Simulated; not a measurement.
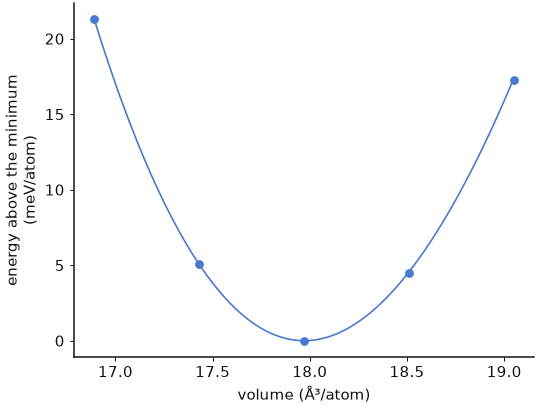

The picture above shows the energy above the minimum against volume.

How it was computed, with an electronic-structure code: third-order Birch-Murnaghan fit to density functional energies at scaled volumes of the given relaxed cell, shape and atoms relaxed at each volume (as far as symmetry leaves them free); energies count from the fitted minimum; plane waves with PAW datasets, Γ-centred k mesh. Level: r2SCAN, no spin polarisation.

Q: For which of these solids was it computed?
A. SrSnP, P4/nmm (No. 129)
B. TiO, P-6m2 (No. 187)
C. ScAl₂, Fd-3m (No. 227)

A: C, ScAl₂: energy above the minimum from 0.0 meV/atom to 21.3 meV/atom, V0 17.97 Å³/atom, B0 94.8 GPa. The others give: SrSnP, energy above the minimum from 0.0 meV/atom to 16.3 meV/atom, V0 28.7 Å³/atom, B0 45.2 GPa; TiO, energy above the minimum from 0.0 meV/atom to 30.3 meV/atom, V0 9.592 Å³/atom, B0 253 GPa.

For TiO, limits of the calculation: no spin polarisation, a magnetic state may lie lower.

Timing: 15 of the runs behind this (inputs of 2 to 6 atoms) needed 9.8 s to 1.9 min of wall time each (median 83 s), on 1 to 2 threads of various Arm Neoverse and Intel Xeon processors. The hosts were shared, and the program was a development build.
